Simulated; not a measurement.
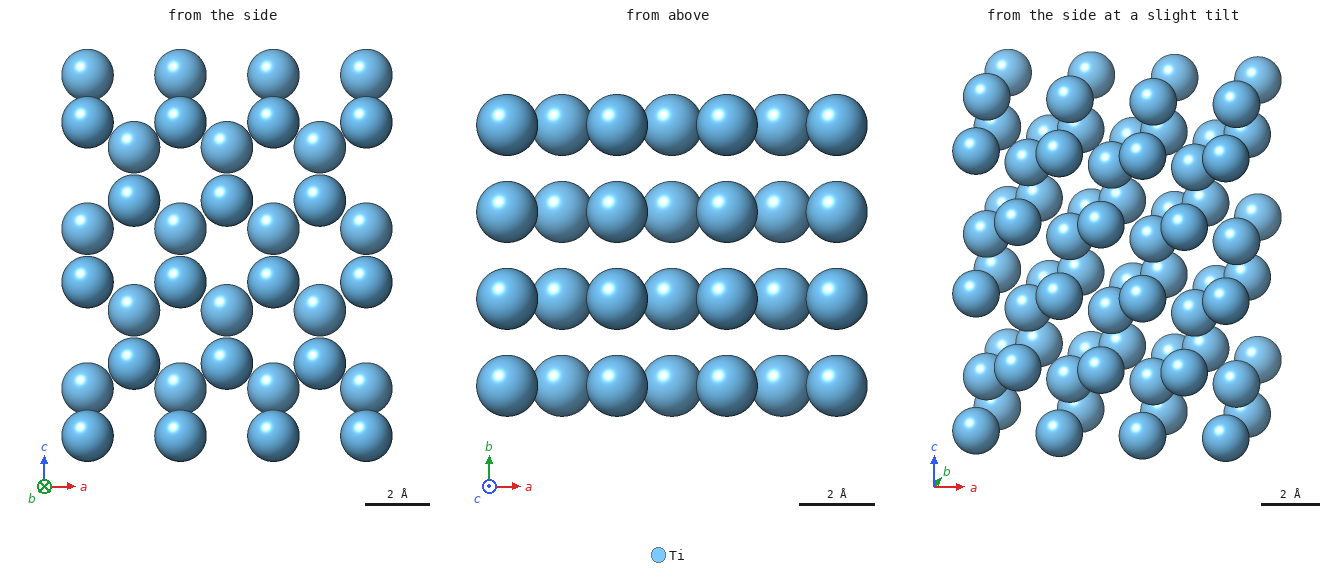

A spheres-only picture of a periodic slab, seen from the side, from above and from the side at a slight tilt. The surface normal points up in side views; the vacuum is left out. 3×2 cells are drawn in the plane, with atoms at the edges repeated.

The cell holds 10 Ti. The slab was cut from bulk Ti (P6_3/mmc).

Read the thickness off the scale bar.

About 11 Å from the lowest to the highest atom.

How are the atomic planes stacked?

Ten planes: Ti / Ti / Ti / Ti / Ti / Ti / Ti / Ti / Ti / Ti.

On which plane does the slab lie?

(1 0 0).

Calculation details: unnamed code, DFT PBE, scalar-relativistic, plane waves, PAW; a 420 eV plane-wave basis, k-points on a 12×8×1 grid, Gaussian smearing of 0.1 eV, no spin polarisation.

What is the work function on either side?

3.36 eV on both faces.

Starting structure: a structure based on an entry of the Crystallography Open Database, from which, or from its relaxed cell, a slab was cut. The atoms were relaxed in a fixed cell with DFT PBE, scalar-relativistic, plane waves, PAW.

Time and hardware: the PBE relaxation behind this (10 atoms in its input) took 12 min of wall time on one thread of Intel Xeon at 2.7 GHz, with a peak memory of 0.94 GiB. Launch command: `dft run input.yaml --threads 1 --pin off --max-ram 2560MiB --backend cpu --events-out ev --progress --plain --runs-dir out`. The host was shared, and the program was a development build.
